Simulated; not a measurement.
**CuI: densities and their changes**

Space group P4/nmm; not relaxed (largest force 0.5 eV/Å); the calculation finds a residual pressure of about −4 GPa at this fixed cell. The cell comes from a database of computed structures, not from a measurement.

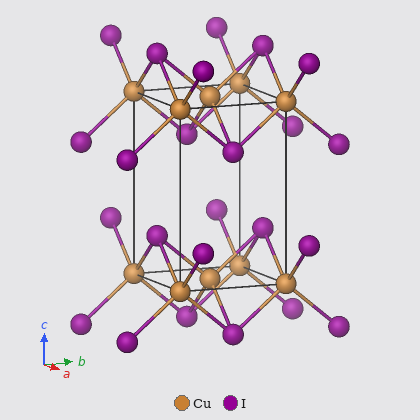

The conventional cell.

```
CELL_PARAMETERS angstrom
4.09020 0.00000 0.00000
0.00000 4.09020 0.00000
0.00000 0.00000 6.55146
ATOMIC_POSITIONS crystal
Cu 0.50000 0.50000 0.00000
Cu 0.00000 0.00000 0.00000
I 0.50000 0.00000 0.25697
I 0.00000 0.50000 0.74303
```

Computed with DFT LDA, scalar-relativistic, plane waves, PAW.

Core electrons are frozen (PAW), so the maps are meaningful between the atoms, not at the nuclei.

### 1. Bonding charge

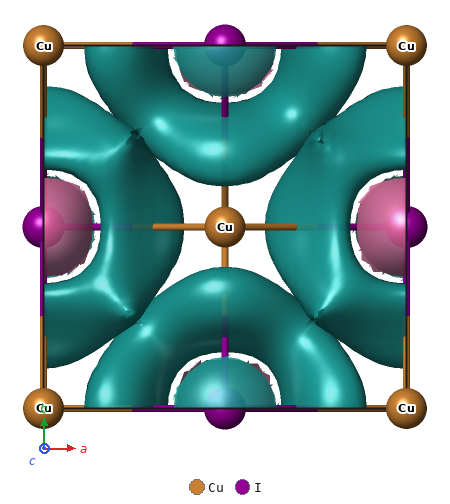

Density of the crystal less the sum of free-atom densities: teal surfaces at +0.02 and pink ones at −0.02 e/Å³, in the conventional cell seen along the c axis (the regions close to the nuclei are left out). Cores are masked to 0.9 Å (Cu) and 0.9 Å (I).

Q: Describe the bonding charge.

A: Cu–I (2.65 Å): Δρ is +0.04 e/Å³ at the midpoint.
- Cu–Cu (2.89 Å): Δρ is +0.02 e/Å³ at the midpoint.
- Over the whole cell, outside the masked cores, the largest gain, 0.04 e/Å³, lies 1.3 Å from a copper nucleus and 1.4 Å from an iodine one, and the largest loss lies at the edge of the masked core of I.
- The rearranged charge, half the integral of |Δρ|, is about 0.14 e an atom.
- Bader charges: Cu +0.26 and I −0.26 e.

### 2. Taking out a sublattice

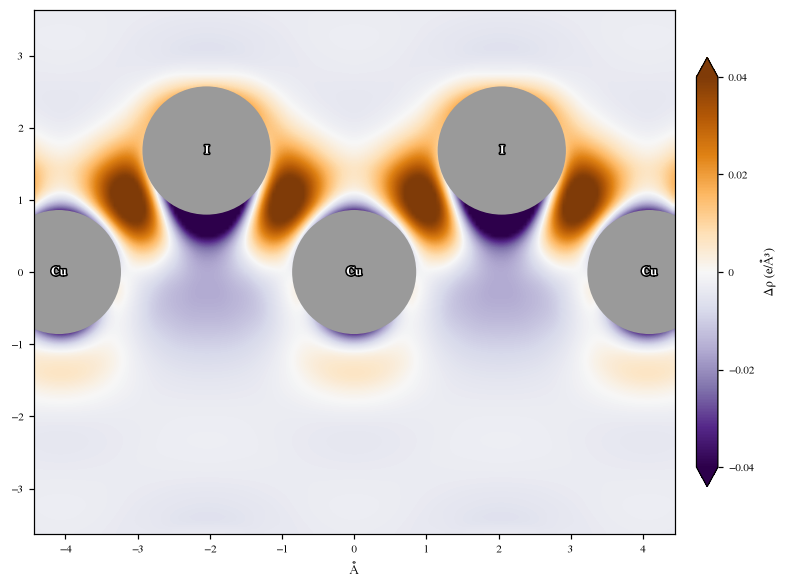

Density of the crystal less the densities of its Cu sublattice and of the rest (I), each computed alone with the atoms in place (the rest with spin, the Cu sublattice with): a map on the (100) plane of the conventional cell, with grey discs over the atomic cores. Cores are masked to 0.9 Å (Cu) and 0.9 Å (I).

Q: What does the difference density show?

A: Over the whole cell, outside the masked cores, the largest gain, 0.05 e/Å³, lies 1.3 Å from an iodine nucleus and 1.4 Å from a copper one, and the largest loss lies at the edge of the masked core of I. About 0.3 e is rearranged for each Cu atom. By Bader's partition Cu carries +0.26 e, so it gives electrons to the rest.

Q: How much energy binds the Cu sublattice to the rest, with both frozen?

A: E(crystal) − E(Cu sublattice) − E(rest) is −3.5 eV for each Cu atom (negative: bound). The references are the frozen sublattices, not the elements, so this isn't a formation energy.

### 3. Moving an atom

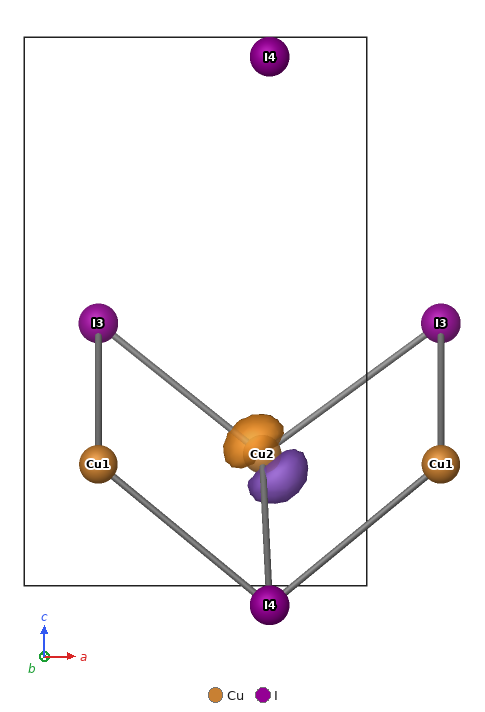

CuI: one atom of the 4-atom cell (and its periodic copies) was moved a little. Density after less density before, orange at +6 and purple at −6 e/Å³, seen along the b axis; cell a = 4.09 Å, b = 4.09 Å, c = 6.55 Å, α = 90.00°, β = 90.00°, γ = 90.00°. The lobes lie largely inside the PAW sphere, where the density is a smoothed one.

Not relaxed before the move (largest force component 0.5 eV/Å).

Q: Find the displaced atom and its direction.

A: Cu2 moved towards the orange lobe, up and to the left in the picture. In the run the shift was 0.15 Å roughly along [−1 0 1] in the axes of the cell drawn.

Q: How much does the computed force on the atom change?

A: The force on it changes by 0.43 eV/Å along the move, against it: a stiffness of about 2.9 eV/Å² for this sublattice shift.

### 4. Change of volume

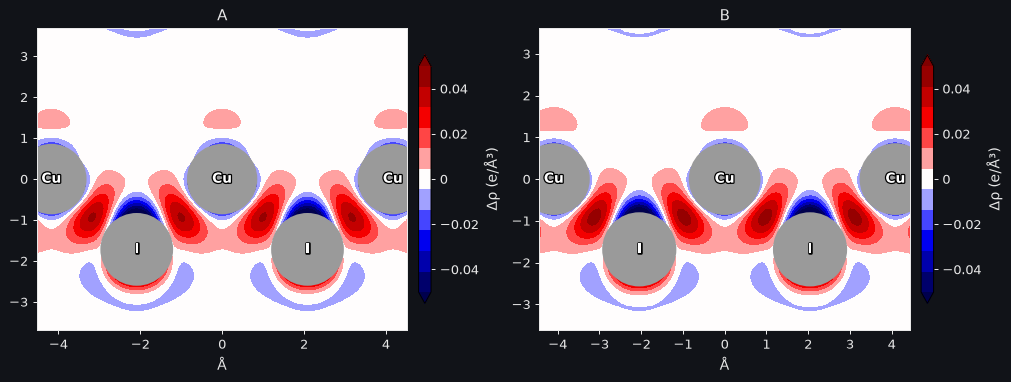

CuI: deformation density on the (100) plane of the conventional cell at two volumes, with the same fractional coordinates and one colour scale. Grey discs cover the cores. Panel A has 106 % of the volume of panel B.

Q: How do bonds, bonding charge and pressure respond to this change of volume?

A: From B to A, Cu–I goes from 2.65 to 2.70 Å, and Δρ at its midpoint from +0.044 to +0.041 e/Å³.
- The pressure is −3.6 GPa in B and −5.4 GPa in A.
- Bader charges in B: Cu +0.26 and I −0.26 e; in A: Cu +0.27 and I −0.27 e.
- The rearranged charge is 0.14 e an atom in B and 0.13 e in A.
- The scaled cell isn't relaxed: forces reach 0.9 eV/Å.

### 5. Putting it together

The two pressures give a mean stiffness −ΔP/Δln V of about 32 GPa over this range, with the atoms held at their fractional positions.

Run times: 76 s (base cell), 47 s (the rest), 47 s (sublattice Cu), 2.9 min (moved atom) and 77 s (scaled cell), on 1 thread of Arm Neoverse N1 (shared host).
